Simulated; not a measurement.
**SrWO4: density, localisation and related maps**

Input

```
crystal:
  lattice:
    - [-2.7437762054, 2.7437762054, 6.0629763668]
    - [2.7437762054, -2.7437762054, 6.0629763668]
    - [2.7437762054, 2.7437762054, -6.0629763668]
  atoms:
    - { symbol: Sr, position: [0.75, 0.25, 0.5] }
    - { symbol: Sr, position: [0.0, 0.0, 0.0] }
    - { symbol: W, position: [0.25, 0.75, 0.5] }
    - { symbol: W, position: [0.5, 0.5, 0.0] }
    - { symbol: O, position: [0.4448280522, 0.8184013171, 0.0997510507] }
    - { symbol: O, position: [0.5684013171, 0.9686502664, 0.8735732649] }
    - { symbol: O, position: [0.0950770015, 0.6948280522, 0.1264267351] }
    - { symbol: O, position: [0.7186502664, 0.3450770015, 0.9002489493] }
    - { symbol: O, position: [0.0313497336, 0.9049229985, 0.5997510507] }
    - { symbol: O, position: [0.6549229985, 0.5551719478, 0.3735732649] }
    - { symbol: O, position: [0.1815986829, 0.2813497336, 0.6264267351] }
    - { symbol: O, position: [0.3051719478, 0.4315986829, 0.4002489493] }
basis:
  ecutwfc: 420
kpoints:
  mp_grid: { grid: [6, 6, 6] }
hamiltonian:
  xc: pbe
  dispersion: d3bj
scf:
  occupations: { method: gaussian, width: 0.02 }
output:
  forces: true
  stress: true
  eigenvalues: true
  write_density: true
  write_potential: true
  elf: true
  volumetric_format: npy
relax:
  adjacent_minimum: "off"
  f_tol: 0.005
  max_steps: 50
  cell: { stress_tol: 0.05 }
```

Launched as:

```sh
dft run input.yaml --threads 4 --pin off --max-ram 10240MiB --backend cpu --events-out ev --progress --plain --runs-dir out
```

Below, planes, directions and counts refer to the conventional cell (a = 5.44 Å, b = 5.44 Å, c = 11.99 Å, α = 90.00°, β = 90.00°, γ = 90.00°).

The fields are those of the relaxed geometry.

Space group I4₁/a; a structure from a database of computed crystals, not necessarily the ambient phase.

Computed with an electronic-structure code, DFT PBE+D3(BJ), scalar-relativistic, plane waves, PAW.

In a PAW calculation such maps are meaningful between the atoms, not at the nuclei.

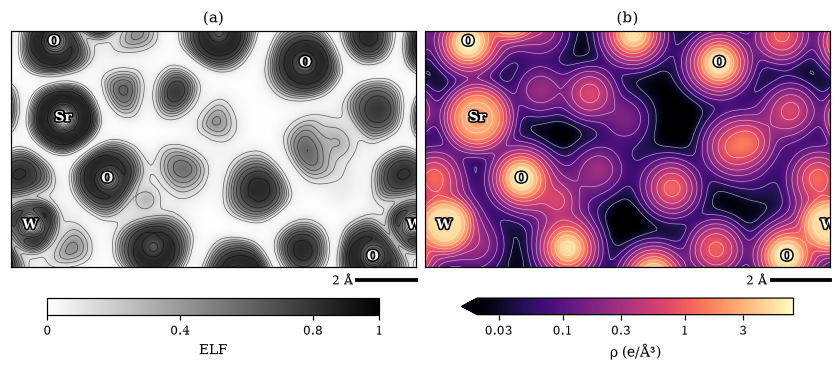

Figure 1. (a) ELF; (b) valence pseudo-density on the (111) plane of the conventional cell.

What does the map show?

- The section cuts through Sr, W and O sites.
- Atoms just off the plane (Sr, 0.9 Å away, W, 0.9 Å away and O, 0.3 Å away) can leave unmarked features too.
- W–O (1.80 Å): ρ at the midpoint is about 1.5 e/Å³; the ELF peaks at about 0.75 in the valence shell of O, 0.5 Å from its nucleus, and drops to about 0.30 between the two atoms.
- Sr–O (2.58 Å): ρ is about 0.2 e/Å³ halfway; the ELF peaks at about 0.85 in the valence shell of O, 0.7 Å from its nucleus, and drops to about 0.05 between the two atoms (a largely ionic contact).
- Between the atoms the lowest density in this plane is 0.01 e/Å³.
- The features right at Sr and W lie inside the PAW spheres, where the map follows smoothed inner orbitals and isn't to be read closely.

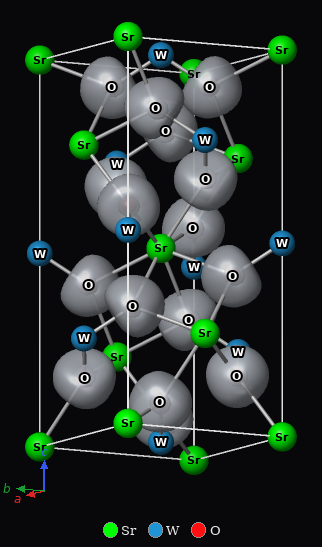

Figure 2. Isosurface of the ELF at 0.65 (grey), seen at an oblique angle. Core shells and regions of very low density are left out. Sticks mark near contacts.

Where are the electrons localised?

At this value the surface marks out 16 regions wrapped around O (the valence shell of each), counted in one cell of 24 atoms. Any copies at cell faces, edges or corners count once.

Does the calculation make it a metal, or give it a gap?

It is gapped, with a Kohn–Sham gap of 4.4 eV on the k-point mesh, an upper bound to the gap of this method.

Cost: the PBE+D3(BJ) cell relaxation behind this (12 atoms in its input) took 79 s of wall time on 4 threads of Intel Xeon at 2.1 GHz (Emerald Rapids), with a peak memory of 0.83 GiB. The host was shared, and the program was a development build.
